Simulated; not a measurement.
Single-point calculation of AlN (part 2 of 2)

AlN (slab, 48 atoms in the cell); DFT PBE+D3(BJ), scalar-relativistic, plane waves, PAW, no spin polarisation; cutoff 420 eV, 3×2×1 k-mesh, Gaussian smearing of 0.05 eV. The structure derives from an entry of the Crystallography Open Database. It belongs to a series of runs on one base structure; here: the slab at its places in the relaxed adsorbed structure.

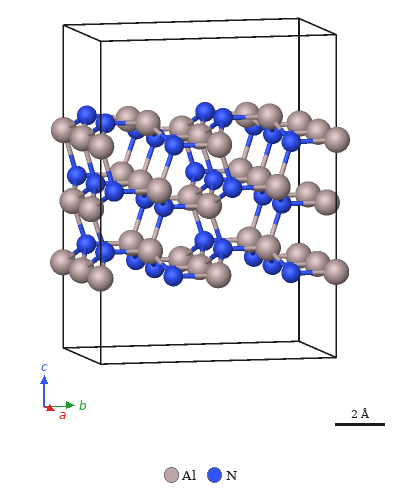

The input geometry (ball-and-stick view of the cell of the calculation, with the vacuum cut short, seen slightly off an axis). An atom can appear more than once, as a periodic image.

Log, continued
```
--- Forces (eV/Å), atoms counted from 1 ---
  atom   1  Al     0.00514895    -1.81386817     1.87934783
  atom   2  Al     0.00496946    -1.81183400     1.87816720
  atom   3  Al    -0.00514895    -1.81386817     1.87934783
  atom   4  Al    -0.00496946    -1.81183400     1.87816720
  atom   5  N     -0.00449785     0.79926588     0.34767075
  atom   6  N     -0.00603630     0.80539855     0.34676417
  atom   7  N      0.00449785     0.79926588     0.34767075
  atom   8  N      0.00603630     0.80539855     0.34676417
  atom   9  Al     0.00000000     1.02667885    -1.69786390
  atom  10  Al     0.00000000     1.02249127    -1.65264808
  atom  11  Al     0.00000000     1.01523523    -1.71342334
  atom  12  Al     0.00000000     0.99832440    -1.66916517
  atom  13  N      0.00000000     0.32632629    -1.31424489
  atom  14  N      0.00000000     0.31532354    -1.30999859
  atom  15  N      0.00000000     0.32486430    -1.29521168
  atom  16  N      0.00000000     0.31539802    -1.28924880
  atom  17  Al     0.00000000    -0.40899092     0.13100515
  atom  18  Al     0.00000000    -0.26032122     0.37107306
  atom  19  Al     0.00000000    -0.38574173     0.18201296
  atom  20  Al     0.00000000    -0.10746368     0.33552277
  atom  21  N      0.00000000    -0.04635008     0.47675923
  atom  22  N      0.00000000     0.16926259     0.41901112
  atom  23  N      0.00000000    -0.07287939     0.72561498
  atom  24  N      0.00000000     0.04304671     0.72562256
  atom  25  Al    -0.02751463     0.11120909    -0.14730578
  atom  26  Al    -0.14574511    -0.44337589    -0.03463911
  atom  27  Al     0.02751463     0.11120909    -0.14730578
  atom  28  Al     0.14574511    -0.44337589    -0.03463911
  atom  29  N     -0.07704216     0.00587432     0.22403513
  atom  30  N      0.34860665    -0.05166106    -0.59048234
  atom  31  N      0.07704216     0.00587432     0.22403513
  atom  32  N     -0.34860665    -0.05166106    -0.59048234
  atom  33  Al     0.44217124    -0.18269439    -0.36347233
  atom  34  Al    -1.67322202     1.01121407     1.56106253
  atom  35  Al    -0.44217124    -0.18269439    -0.36347233
  atom  36  Al     1.67322202     1.01121407     1.56106253
  atom  37  N     -0.00619398    -0.66620137     0.24812385
  atom  38  N      0.05702342     0.97326852     0.42824424
  atom  39  N      0.00619398    -0.66620137     0.24812385
  atom  40  N     -0.05702342     0.97326852     0.42824424
  atom  41  Al     0.00000000     0.29699477    -0.10772889
  atom  42  Al     0.00000000    -0.74078818    -0.11215894
  atom  43  Al     0.00000000     0.78354238    -1.18531618
  atom  44  Al     0.00000000    -3.36520644    -1.59461610
  atom  45  N      0.00000000    -0.04187931     0.26938343
  atom  46  N      0.00000000     0.13800411    -0.08650632
  atom  47  N      0.00000000    -0.07145477     0.64491125
  atom  48  N      0.00000000     1.25262053    -0.80817255
  max |Σ_I F_I| component: 3.55e-4 eV/Å
--- Band table (eV) ---
  k-point 0: bands = ["-16.7524", "-16.0938", "-16.0709", "-15.9714", "-15.3069", "-15.2839", "-15.2571", "-15.2464", "-15.2229", "-15.0886", "-14.9910", "-14.6545", "-14.5911", "-14.5249", "-14.4318", "-14.3470", "-14.2899", "-13.8711", "-13.7485", "-13.6592", "-13.3885", "-13.1288", "-13.0611", "-12.5982", "-7.4911", "-7.3121", "-7.1756", "-7.0823", "-7.0664", "-6.9795", "-6.8661", "-6.8471", "-6.7874", "-6.7710", "-6.5232", "-6.5117", "-6.2065", "-6.1072", "-6.0693", "-5.5764", "-5.5363", "-5.4299", "-5.3540", "-5.3399", "-5.2807", "-5.1265", "-4.9265", "-4.8586", "-4.8134", "-4.7341", "-4.7151", "-4.6512", "-4.4628", "-4.3687", "-3.8255", "-3.7832", "-3.7245", "-3.6275", "-3.5992", "-3.5823", "-3.4857", "-3.4262", "-3.4158", "-3.3778", "-3.3235", "-3.2971", "-3.2902", "-3.0792", "-3.0199", "-2.9899", "-2.9650", "-2.8830", "-2.8708", "-2.8469", "-2.8165", "-2.7297", "-2.7098", "-2.6914", "-2.6789", "-2.5544", "-2.4259", "-2.3029", "-2.2959", "-2.1127", "-2.0081", "-1.8827", "-1.7177", "-1.5173", "-1.4897", "-1.4377", "-1.3625", "-1.3191", "-1.1789", "-1.1294", "-1.0319", "-0.7871", "0.2965", "0.6430", "0.9129", "1.3127", "1.8165", "1.8223", "2.3035", "2.5085", "3.5520", "3.6324", "3.7243", "3.8824", "3.9076", "3.9510", "3.9717", "4.1175", "4.1748", "4.2160", "4.2760", "4.4078", "4.4572", "4.4713", "4.4843", "4.5264", "4.5661", "4.5922", "4.7390", "4.8096", "4.9366", "4.9707", "5.0492", "5.2375", "5.3540", "5.3961", "5.4662", "5.5076", "5.5862", "5.6159", "5.6843", "5.7846", "5.9653", "6.0137", "6.2584", "6.3021", "6.5349", "6.5485", "6.6513", "6.6857"]
  k-point 1: bands = ["-16.5719", "-16.5037", "-15.9825", "-15.9364", "-15.2239", "-15.2047", "-15.2000", "-15.1912", "-15.1474", "-15.1415", "-14.9865", "-14.8776", "-14.5174", "-14.5157", "-14.4641", "-14.3836", "-14.2670", "-13.8690", "-13.7238", "-13.5608", "-13.5392", "-13.0958", "-13.0953", "-12.6039", "-7.2542", "-7.1756", "-7.1260", "-7.0600", "-7.0568", "-7.0362", "-6.7496", "-6.7247", "-6.6740", "-6.6665", "-6.6404", "-6.6000", "-6.2686", "-6.2455", "-6.2149", "-6.0316", "-5.9791", "-5.7742", "-5.7602", "-5.7465", "-4.6913", "-4.6878", "-4.6587", "-4.5632", "-4.5240", "-4.4805", "-4.3482", "-4.3384", "-4.2708", "-4.2286", "-4.2159", "-4.1421", "-4.1234", "-4.0994", "-3.7251", "-3.6546", "-3.4796", "-3.3888", "-3.3532", "-3.3060", "-3.2444", "-3.1813", "-3.1100", "-3.0353", "-2.9791", "-2.9684", "-2.8649", "-2.8453", "-2.8311", "-2.7837", "-2.7806", "-2.7742", "-2.7227", "-2.6985", "-2.5700", "-2.5689", "-2.4569", "-2.4104", "-2.3983", "-2.1738", "-2.1175", "-1.9727", "-1.7533", "-1.5813", "-1.4724", "-1.4214", "-1.2702", "-1.2666", "-1.2494", "-1.2483", "-1.0400", "-0.7970", "0.6424", "0.6622", "0.9845", "1.3520", "1.6495", "1.6551", "2.1663", "2.3531", "3.5697", "3.6995", "3.7808", "3.8006", "3.9660", "3.9716", "4.0388", "4.0600", "4.0710", "4.1064", "4.1596", "4.1702", "4.2675", "4.2762", "4.3850", "4.6545", "4.6830", "4.6898", "4.7205", "4.8025", "4.9457", "5.0669", "5.0883", "5.1165", "5.2251", "5.2362", "5.3772", "5.4226", "5.6579", "5.7882", "5.9826", "6.0870", "6.1549", "6.3846", "6.4264", "6.4434", "6.5651", "6.5658", "6.7434", "6.7704"]
  k-point 2: bands = ["-16.5073", "-15.8913", "-15.8711", "-15.8697", "-15.7713", "-15.4194", "-15.3954", "-15.2955", "-15.1495", "-15.0820", "-15.0608", "-14.8160", "-14.7106", "-14.6837", "-14.4759", "-14.2987", "-14.1894", "-13.9247", "-13.6063", "-13.5922", "-13.3141", "-13.2496", "-13.1783", "-12.6488", "-7.1637", "-6.8062", "-6.7276", "-6.6935", "-6.6843", "-6.5967", "-6.5812", "-6.5664", "-6.4450", "-6.3132", "-6.2593", "-6.2312", "-6.0056", "-5.8580", "-5.8481", "-5.6800", "-5.6725", "-5.6101", "-5.5151", "-5.4679", "-5.2284", "-5.1729", "-5.0946", "-5.0338", "-4.9770", "-4.9174", "-4.8161", "-4.7731", "-4.5711", "-4.3950", "-4.3428", "-4.3273", "-4.3218", "-4.2322", "-4.1632", "-3.9033", "-3.6739", "-3.6231", "-3.5698", "-3.5459", "-3.4995", "-3.3948", "-3.2453", "-3.1711", "-3.0990", "-3.0050", "-2.9707", "-2.8970", "-2.8780", "-2.8617", "-2.7994", "-2.7851", "-2.7328", "-2.6063", "-2.5690", "-2.5354", "-2.4633", "-2.4536", "-2.3994", "-2.2080", "-2.1018", "-2.0293", "-1.9897", "-1.8523", "-1.8180", "-1.6630", "-1.3968", "-1.3427", "-1.2908", "-1.2730", "-1.1613", "-0.7542", "0.7816", "0.8691", "1.0954", "1.3987", "1.4220", "1.5331", "2.1186", "2.3094", "3.7445", "4.0303", "4.0380", "4.1138", "4.2359", "4.2564", "4.5558", "4.5814", "4.5938", "4.6482", "4.6588", "4.7376", "4.7730", "4.8370", "4.8877", "4.9621", "5.1436", "5.2228", "5.2725", "5.3463", "5.4111", "5.4265", "5.4659", "5.5417", "5.5492", "5.6088", "5.7235", "5.7685", "5.8589", "5.8817", "5.9445", "5.9826", "6.1362", "6.2978", "6.3062", "6.3174", "6.4006", "6.4123", "6.5498", "6.7305"]
  k-point 3: bands = ["-16.3348", "-16.2718", "-15.7884", "-15.7511", "-15.7260", "-15.6797", "-15.3412", "-15.3207", "-15.0662", "-15.0443", "-14.8330", "-14.7334", "-14.7201", "-14.7044", "-14.5288", "-14.4571", "-14.1795", "-13.9148", "-13.6459", "-13.4485", "-13.4429", "-13.2153", "-13.2150", "-12.6540", "-6.8809", "-6.8275", "-6.7295", "-6.7082", "-6.6817", "-6.6394", "-6.5143", "-6.4624", "-6.3764", "-6.3593", "-6.2134", "-6.2023", "-6.1466", "-6.1369", "-6.0595", "-5.9635", "-5.9139", "-5.8498", "-5.4508", "-5.3343", "-5.1877", "-5.1810", "-5.0906", "-4.9726", "-4.5667", "-4.5099", "-4.4793", "-4.4554", "-4.4394", "-4.4086", "-4.3813", "-4.3644", "-4.1739", "-4.1259", "-3.9791", "-3.9289", "-3.8356", "-3.8210", "-3.6941", "-3.6631", "-3.6533", "-3.6110", "-3.5654", "-3.4125", "-3.3930", "-3.3097", "-3.1366", "-2.8901", "-2.8173", "-2.8015", "-2.7033", "-2.6564", "-2.5582", "-2.5060", "-2.4712", "-2.4558", "-2.4079", "-2.3977", "-2.3635", "-2.3383", "-2.0450", "-1.9760", "-1.9241", "-1.8791", "-1.7998", "-1.6421", "-1.3543", "-1.3225", "-1.2919", "-1.2652", "-1.2528", "-0.7588", "0.8841", "0.8871", "1.1060", "1.3254", "1.3324", "1.5473", "2.0605", "2.2482", "3.9041", "3.9632", "4.1394", "4.3074", "4.3969", "4.4041", "4.5216", "4.5309", "4.5608", "4.6293", "4.6383", "4.6891", "4.8195", "4.8318", "4.8844", "5.0085", "5.0285", "5.0663", "5.0822", "5.1369", "5.4329", "5.4425", "5.5809", "5.6471", "5.6930", "5.7245", "5.8155", "5.8360", "5.8776", "5.9067", "5.9455", "6.0080", "6.0299", "6.0747", "6.1764", "6.2720", "6.2950", "6.4084", "6.5989", "6.6374"]
```

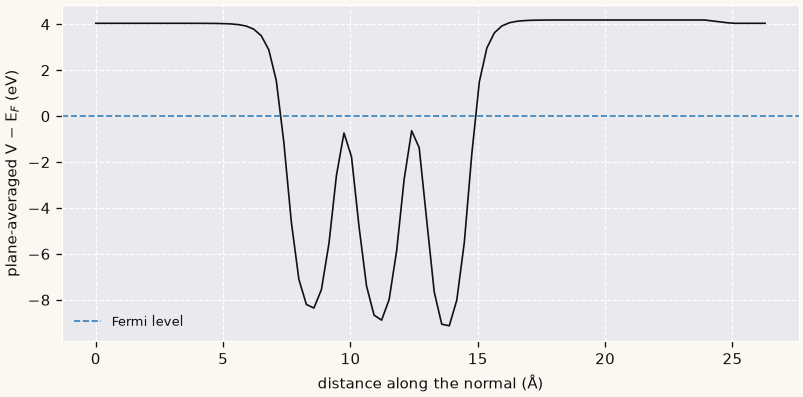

Plane average of the electrostatic potential energy of an electron across the cell, from the Fermi level. The vacuum level lies 4.19 eV above the Fermi level on the upper side and 4.05 eV on the lower.

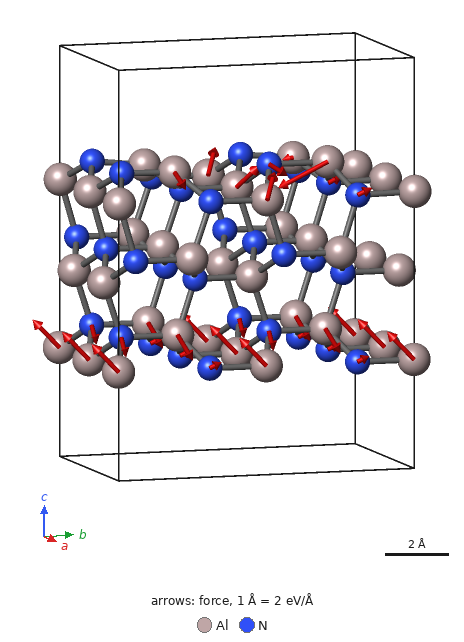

Forces on the atoms as red arrows (ball-and-stick view of the cell of the calculation, with the vacuum cut short, seen slightly off an axis); the smallest are left out. The largest act on Al44 (3.72 eV/Å); Al1, Al2, Al3, Al4 (2.61 eV/Å); Al34, Al36 (2.50 eV/Å); Al11 (1.99 eV/Å), among others. Atoms are counted from 1 in the order of the input and aren't labelled in the picture. The geometry is not a stationary point of this energy.

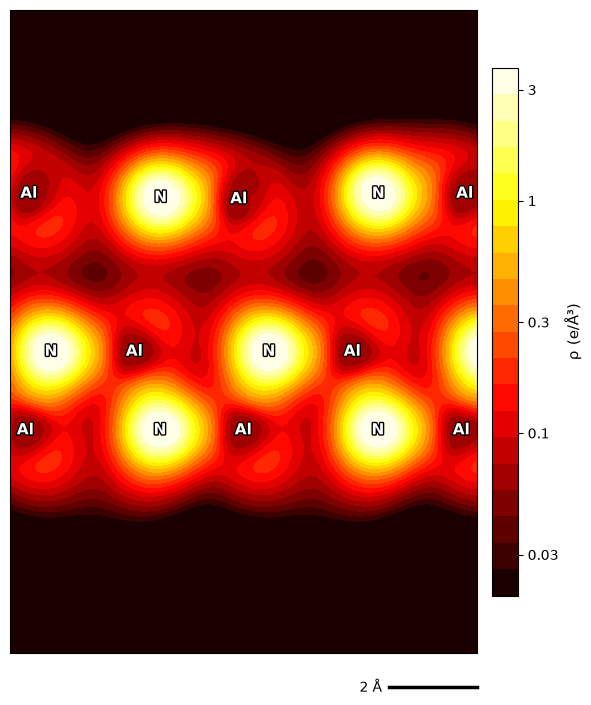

Valence charge density (pseudo) on the (100) plane of the calculation cell, a cut from vacuum to vacuum. Al–N (1.78 Å): ρ at the midpoint is about 0.81 e/Å³. Al–N (1.89 Å): ρ at the midpoint is about 0.67 e/Å³. Al–N (1.90 Å): ρ is about 0.67 e/Å³ halfway. Al–N (1.97 Å): the density is about 0.6 e/Å³ at the midpoint. The density dies away to nearly zero in the vacuum. In a PAW calculation such maps are meaningful between the atoms, not at the nuclei.

The PBE+D3(BJ) single point behind this (48 atoms in its input) took 14 s (wall time) on 4 threads of AMD EPYC 9R45 (Zen 5), with a peak memory of 3.6 GiB. Command: `dft run input.yaml --threads 4 --pin off --max-ram 10240MiB --backend cpu --events-out ev --progress --plain --runs-dir out`. The host was shared, so the time is rough. The program was a development build.
